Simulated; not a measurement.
```
V Pt
1.0
     3.88615    0.00000    0.00000
     0.00000    3.88615    0.00000
     0.00000    0.00000    7.92886
V Pt
2 6
Direct
  0.00000 0.00000 0.00000
  0.50000 0.50000 0.50000
  0.00000 0.00000 0.50000
  0.50000 0.50000 0.00000
  0.00000 0.50000 0.25000
  0.50000 0.00000 0.75000
  0.50000 0.00000 0.25000
  0.00000 0.50000 0.75000
```

Space group I4/mmm; spin-polarised.

These are results of DFT PBE, scalar-relativistic, plane waves, PAW, not measurements.

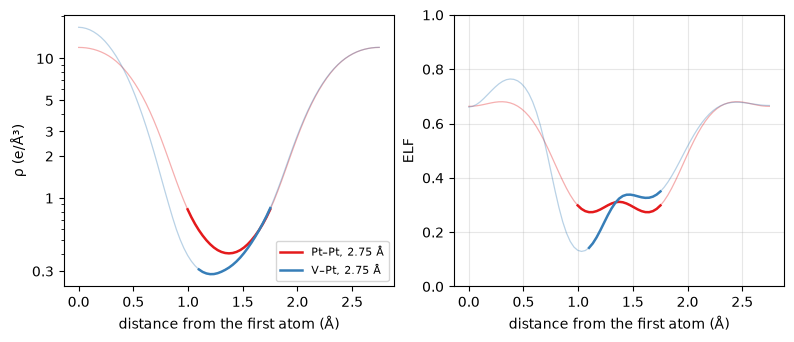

VPt3. Valence pseudo-density and ELF along straight lines between neighbouring atoms. Thin, pale parts lie inside the atomic spheres.

In a PAW calculation such maps are meaningful between the atoms, not at the nuclei.

**Compare the contacts.**

Pt–Pt (2.75 Å): the density is about 0.4 e/Å³ at the midpoint; the ELF is about 0.30 at the midpoint: no shared electron pair shows on this line.
V–Pt (2.75 Å): ρ at the midpoint is about 0.32 e/Å³, with its minimum of 0.29 e/Å³ about 1.2 Å from V; the ELF is about 0.30 at the midpoint.

Run time: the run behind this (4 atoms in its input, 2 SCF iterations) needed 4.1 min on one thread of Intel Xeon Platinum 8488C (Sapphire Rapids). Command: `dft run input.yaml --threads 1 --pin off --max-ram 2560MiB --backend cpu --events-out ev --progress --plain --runs-dir out`. The host was shared with other jobs. The program was a development build.
